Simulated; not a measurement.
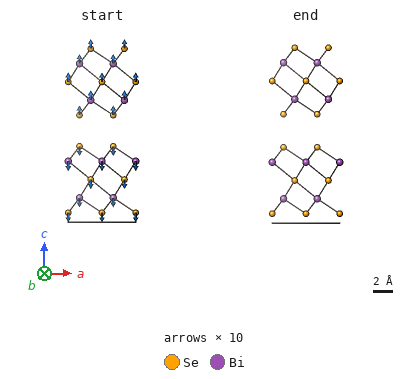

The structure of a slab of composition Bi₂Se₃ before (left) and after (right) a constrained relaxation, at one scale. The blue arrows give the displacements, magnified 10 times.

The picture is a ball-and-stick view of the 2 × 1 repeat of the cell, outlined in the plane, without the vacuum, seen along the b axis.

Case: bilayer, upper layer shifted by (0.333, 0.667).

The calculation used DFT PBE+D3(BJ), scalar-relativistic, plane waves, PAW. Settings: plane-wave cutoff 420 eV; k-point mesh 12 × 12 × 1; occupations gaussian; smearing width 0.02 eV; no spin polarisation; atoms relaxed in a fixed cell; force threshold 0.01 eV/Å; at most 50 steps.

> What changed between the two?

The largest moves relative to the structure's centre, 0.11 Å, are those of Bi atoms. By element the largest moves are Bi 0.11 Å, Se 0.10 Å. The cell doesn't change. Over 3 geometry steps the energy falls by 11.9 meV per cell of the calculation. The largest force component goes from 0.078 to 0.0026 eV/Å. The run took 7.6 min on 4 threads of Intel(R) Xeon(R) Processor @ 2.50GHz (Skylake/Cascade Lake) (shared host), peak memory 3.2 GiB.
